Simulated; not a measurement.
Consider Si32CO (slab).

```xyz
34
Lattice="7.6310 0.0000 0.0000 -3.8155 6.6087 0.0000 0.0000 0.0000 29.3375" Properties=species:S:1:pos:R:3 pbc="T T T"
Si    1.9077    1.1015    3.9999
Si    0.0000    4.4058    3.9999
Si    5.7232    1.1015    3.9999
Si    3.8155    4.4058    3.9999
Si    0.0000    2.2029    4.7967
Si   -1.9077    5.5072    4.7967
Si    3.8156    2.2029    4.7967
Si    1.9078    5.5072    4.7967
Si    0.0000    2.2029    7.1566
Si   -1.9077    5.5072    7.1566
Si    3.8156    2.2029    7.1566
Si    1.9078    5.5072    7.1566
Si    1.9077    1.1015    7.9531
Si    0.0000    4.4058    7.9531
Si    5.7232    1.1015    7.9531
Si    3.8155    4.4058    7.9531
Si    1.9077    1.1015   10.3089
Si    0.0000    4.4058   10.3089
Si    5.7232    1.1015   10.3089
Si    3.8155    4.4058   10.3089
Si    0.0000    2.2029   11.0937
Si   -1.9077    5.5072   11.0937
Si    3.8156    2.2029   11.0937
Si    1.9078    5.5072   11.0937
Si    0.0000    2.2029   13.5011
Si   -1.9077    5.5072   13.5011
Si    3.8156    2.2029   13.5011
Si    1.9078    5.5072   13.5011
Si    1.9077    1.1015   14.1876
Si    0.0000    4.4058   14.1876
Si    5.7232    1.1015   14.1876
Si    3.8155    4.4058   14.1876
O     1.5898    1.6522   17.2874
C     1.5898    1.6522   18.4374
```

A point of a scan over the structure, not its minimum; not relaxed (largest force 1.6 eV/Å); PAW files of the earlier set (soft_1).

Computed with DFT PBE+D3(BJ), scalar-relativistic, plane waves, PAW.

### What can the converged valence pseudo-density and electron localisation function tell about the bonding?

C–O (1.15 Å): the density is about 4 e/Å³ at the midpoint; the ELF peaks at about 0.80 between the atoms.
Si–Si (2.36 Å): ρ is about 0.55 e/Å³ halfway; the ELF peaks at about 0.95 between the atoms.

### Metal or insulator at this level of theory?

It has no gap at the Fermi level at this level of theory.

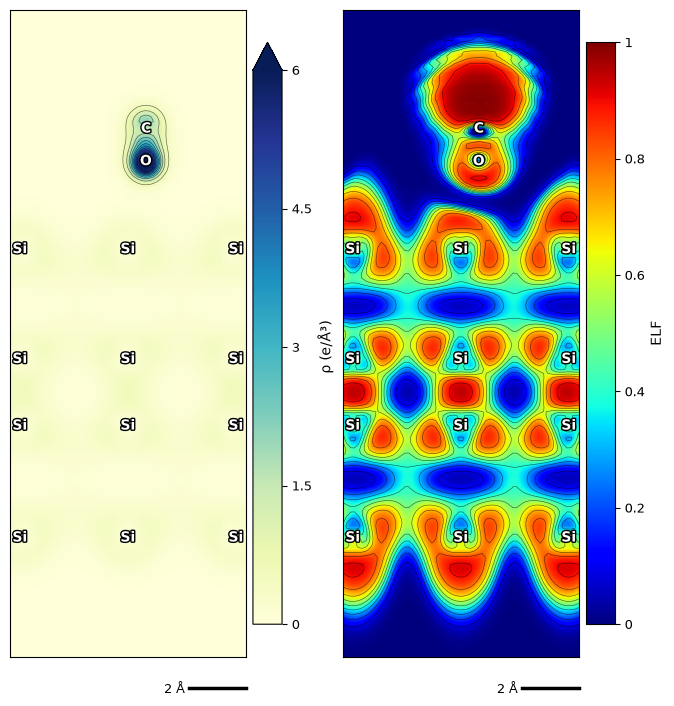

Computed valence pseudo-density and electron localisation function on the (100) plane of the calculation cell, a cut from vacuum to vacuum, in this order. 

Timing: the PBE+D3(BJ) single point behind this (34 atoms in its input) needed 5.4 min (wall time) on 2 threads of Arm Neoverse V2, with a peak memory of 3.4 GiB. Command: `dft run input.yaml --threads 2 --pin off --max-ram 6144MiB --backend cpu --events-out ev --progress --plain --runs-dir out`. The host was shared, and the program was a development build.
